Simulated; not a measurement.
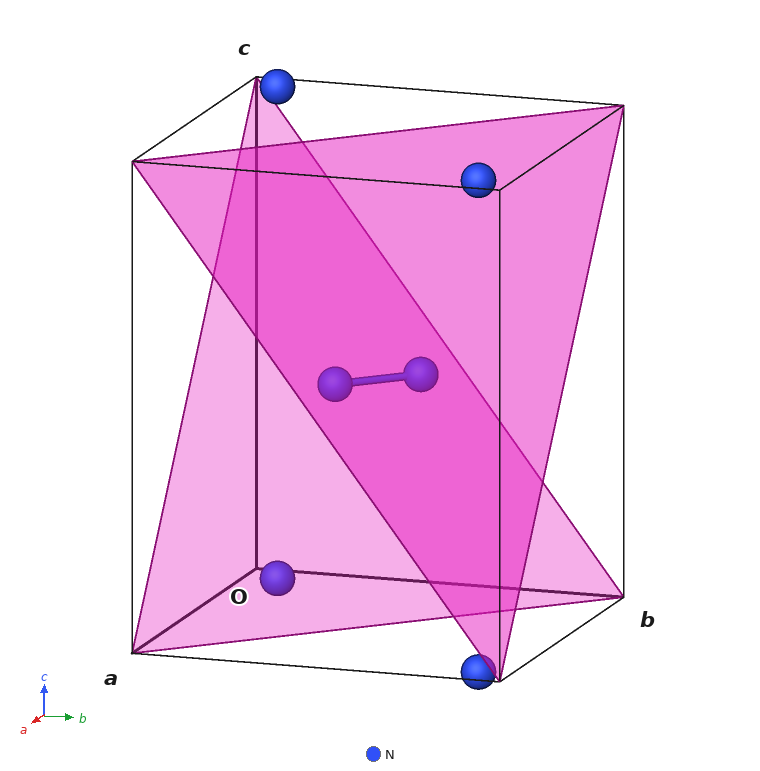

For N, the geometry relaxed with DFT PBE, scalar-relativistic, plane waves, PAW: every member of one family of equally spaced planes, hx + ky + lz = a whole number, that cuts the unit cell is shaded (one member passes through the origin O, touching the cell only at an edge or corner). Symmetry computed with spglib at a tolerance of 0.002 Å; standard conventional cell.

a = 4.469 Å, b = 4.469 Å, c = 5.820 Å, α = 90.00°, β = 90.00°, γ = 90.00°.

Q: What are the Miller indices?

A: (1 1 1); the opposite sign names the same planes. The member next to the origin meets the axes a at 1, b at 1, c at 1.

Q: What is the spacing?

A: d = 2.777 Å.

Q: Which atoms of the cell lie in these planes (within 0.03 Å)?

A: No atom.

Q: The space group is P4_2/mnm (No. 136). How many reflections hkl are equivalent to this one (itself included), and does it occur?

A: 8 reflections are equivalent in the Laue class 4/mmm. The space group allows the reflection.

Cost: a run of the PBE cell relaxation behind this (4 atoms in its input) took 4.9 s of wall time on one thread of Arm Neoverse V2, with a peak memory of 0.34 GiB. The host was shared with other jobs. The program was a development build.
